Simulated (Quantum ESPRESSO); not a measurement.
## A series of single points on EuO

System: EuO (Fm-3m, 2 atoms in the cell).
Method: Kohn-Sham DFT of a periodic cell, rev-vdW-DF2, SSSP 1.3 efficiency PBE, spin-polarised (Quantum ESPRESSO 7.5).

The 7 runs differ only in the geometry, by an even scaling of the cell at fixed fractional positions. The structure derives from an entry of the Crystallography Open Database.

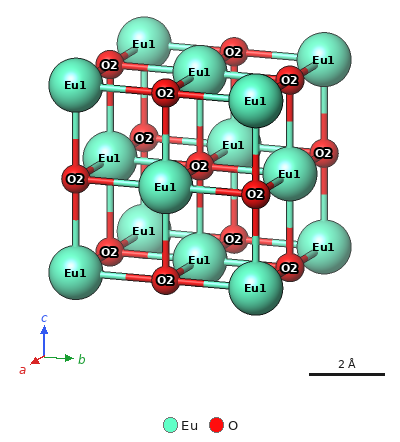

Figure 1. The structure of run 4 (ball-and-stick view of the cell 4 times as large as that of the calculation, set on its symmetry axes, seen slightly off an axis; atoms are numbered from 1 in the order of the input).

## Input of run 4
```
&CONTROL
  calculation = 'scf'
  prefix = 'pwscf'
  outdir = './tmp'
  pseudo_dir = './pseudo'
  tprnfor = .true.
  tstress = .true.
  disk_io = 'nowf'
/
&SYSTEM
  ibrav = 0
  nat = 2
  ntyp = 2
  ecutwfc = 55
  ecutrho = 440
  nbnd = 21
  input_dft = 'vdw-df2-b86r'
  occupations = 'smearing'
  smearing = 'fd'
  degauss = 0.00367493
  nspin = 2
  starting_magnetization(1) = 0.4118
  starting_magnetization(2) = 0
/
&ELECTRONS
  conv_thr = 4d-10
  electron_maxstep = 120
  mixing_beta = 0.3
/
ATOMIC_SPECIES
Eu   151.9640 Eu.paw.z_17.atompaw.wentzcovitch.v1.2.upf
O     15.9990 O.pbe-n-kjpaw_psl.0.1.UPF
CELL_PARAMETERS angstrom
   0.0000000000    2.5719500000    2.5719500000
   2.5719500000    0.0000000000    2.5719500000
   2.5719500000    2.5719500000    0.0000000000
ATOMIC_POSITIONS crystal
Eu     0.0000000000    0.0000000000    0.0000000000
O      0.5000000000    0.5000000000    0.5000000000
K_POINTS automatic
6 6 6 0 0 0
```

Command:
```bash
OMP_NUM_THREADS=1 pw.x -in pw.in > pw.out
```

Lattice vectors (Å) and fractional positions of run 4:
```
   0.000000    2.571950    2.571950
   2.571950    0.000000    2.571950
   2.571950    2.571950    0.000000
Eu  0.000000  0.000000  0.000000
O   0.500000  0.500000  0.500000
```

Run 6 differs from it as follows:
```diff
-   0.0000000000    2.5719500000    2.5719500000
-   2.5719500000    0.0000000000    2.5719500000
-   2.5719500000    2.5719500000    0.0000000000
+   0.0000000000    2.6057953287    2.6057953287
+   2.6057953287    0.0000000000    2.6057953287
+   2.6057953287    2.6057953287    0.0000000000
```

## Results, with one run withheld

```csv
run,volume per atom (Å³),"free energy per atom, from the lowest run given (meV)",pressure (GPa)
1,15.992,0.00,−0.65
2,16.333,3.49,−2.71
3,16.673,11.12,−4.58
4,17.013,22.47,−6.24
5,17.354,37.21,−7.75
6,17.694,?,?
7,18.034,75.31,−10.26
```

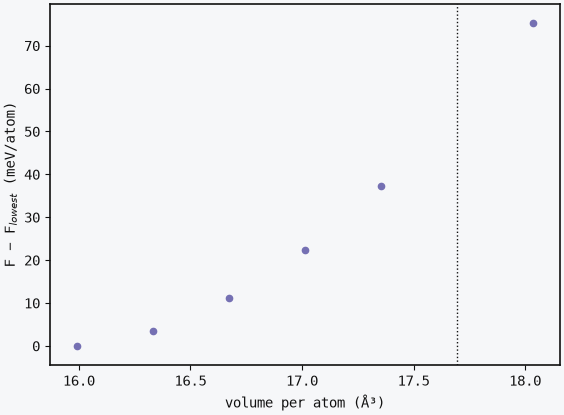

Figure 2. Free energy per atom of the runs given; the dotted line marks run 6.

Fit the runs given and predict run 6.

A cubic polynomial in V^(−2/3) (the Birch–Murnaghan form), fitted to the 6 runs given, misses them by under 0.01 meV per atom. With x = V^(−2/3) − 0.15198 Å⁻², it reads F = 17.542 − 5745.3 x + 4.6542e+05 x² + 87764 x³ (meV per atom). At run 6 it gives 54.91 meV per atom, and the run itself gives 54.92. The slope of the fit gives a pressure −dF/dV of −9.00 GPa there, and the run prints −9.06 GPa. The two needn't agree exactly: the fit is approximate, and the printed stress carries an error of its own. The fit has no minimum inside this range.

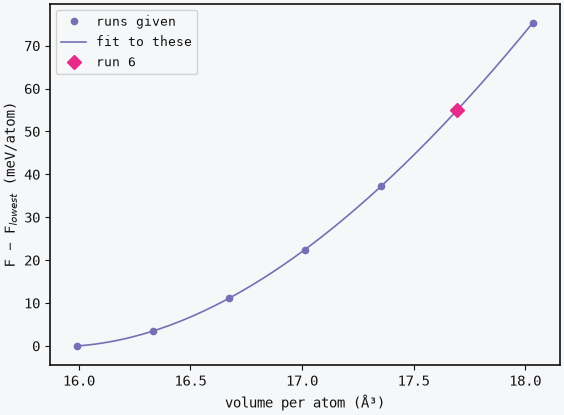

Figure 3. The fit and the withheld run.

## Some lines of the output (run 6)
```
[...]
     total energy              =    -681.26733729 Ry
     total energy              =    -681.26724292 Ry
     total energy              =    -681.26731609 Ry
     total energy              =    -681.26731988 Ry
     total energy              =    -681.26732322 Ry
     total energy              =    -681.26732443 Ry
     total energy              =    -681.26732492 Ry
     total energy              =    -681.26732495 Ry
     total energy              =    -681.26732496 Ry
     the Fermi energy is    13.5299 ev
!    total energy              =    -681.26732496 Ry
     The total energy is F=E-TS. E is the sum of the following terms:
     Computing stress (Cartesian axis) and pressure
          total   stress  (Ry/bohr**3)                   (kbar)     P=      -90.62
```

Notes: Also noted for this run: potentials made for another functional. Points of doubt noted for this run: coarse mesh; potentials made for another functional.

Timing: 7 timed runs behind this (rev-vdW-DF2 single point; inputs of 2 atoms) took 2 to 2.5 min of wall time each (median 2.3 min), on one thread of Arm Neoverse V1. The hosts were shared, so the times are rough.
